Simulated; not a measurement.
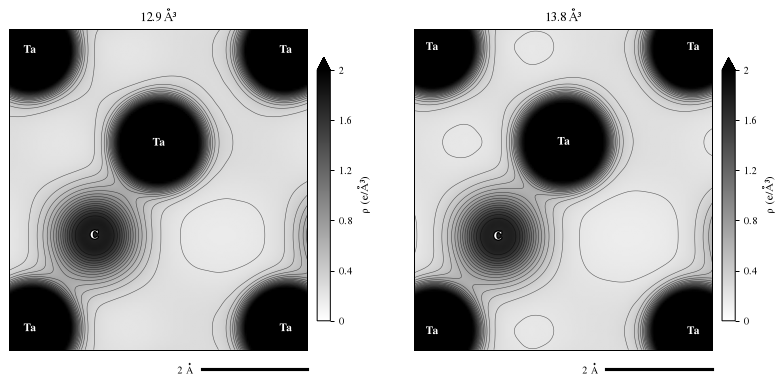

Ta2C. The valence pseudo-density of cells scaled evenly to different volumes (given per atom above each panel), on the (110) plane of each (indices in the axes of the cell below), at one length scale and on one colour scale.

The calculation used Kohn-Sham DFT of a periodic cell, PBEsol, built-in PAW.

Core electrons are frozen (PAW), and the valence fields are smoothed inside the atomic spheres.

The largest cell:

```yaml
crystal:
  lattice:
    - [3.10590, 0.00000, 0.00000]
    - [-1.55295, 2.68979, 0.00000]
    - [0.00000, 0.00000, 4.94640]
  atoms:
    - { symbol: Ta, position: [0.66667, 0.33333, 0.74799] }
    - { symbol: Ta, position: [0.33333, 0.66667, 0.25201] }
    - { symbol: C, position: [0.00000, 0.00000, 0.00000] }
```

| volume (Å³/atom) | Ta–C contact in the plane (Å) | ρ at its midpoint (e/Å³) | pressure (GPa) | 
| --- | --- | --- | --- |
| 12.95 | 2.139 | 0.695 | 16.4 | 
| 13.22 | 2.154 | ? | ? | 
| 13.77 | 2.184 | 0.635 | −3.1 | 

Q: What values belong in the row with question marks?

A: Over the known rows ln ρ falls by 2.01 per Å of Ta–C distance (the line through the two), which gives 0.674 e/Å³ at 2.154 Å; the calculation gives 0.674 e/Å³. For the pressure, a straight line in volume between the neighbouring rows gives 10.0 GPa; the calculation gives 9.2, lower because pressure rises ever faster on compression.

Run times: 3 timed runs behind this (PBEsol single point; inputs of 3 atoms) needed 5.7 to 7.6 s of wall time each, on one thread of Intel Xeon at 2.3 GHz. Launch command: `dft run input.yaml --threads 1 --pin off --max-ram 3584MiB --backend cpu --events-out ev --progress --plain --runs-dir out`. The hosts were shared, so the times are rough. The program was a development build.
